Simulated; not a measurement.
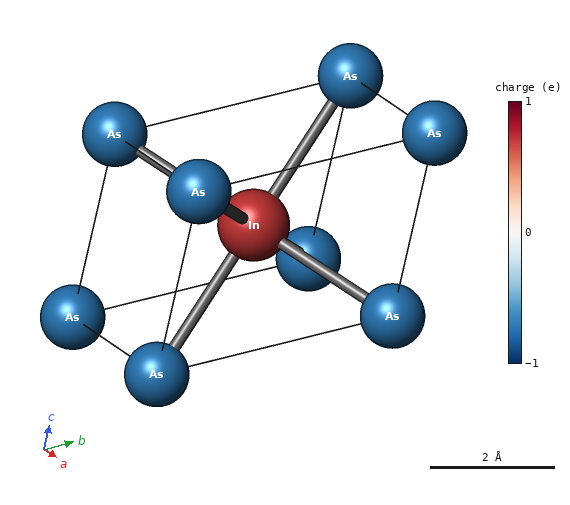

Figure: ball-and-stick view slightly off an axis. The simulation cell is drawn as a box. The atoms of this InAs cell are coloured by their Bader charge.

The calculation used DFT PBE, scalar-relativistic, plane waves, PAW, with an energy cutoff of 420 eV, k-point mesh 16×16×16, Gaussian smearing of 0.1 eV, no spin polarisation.

Which atoms are positive and which negative?

Answer. Most positive: In; most negative: As. Charges: about In +0.7 e; As -0.7 e.

Starting structure: a structure listed in the Materials Project. Earlier steps of the study may have refined or changed the cell and positions. It went into a calculation with the program.

Time and hardware: the PBE single point behind this (2 atoms in its input) took 25 s (wall time) on one thread of Arm Neoverse V2, with a peak memory of 0.42 GiB. The host was shared, so the time is rough. The program was a development build.
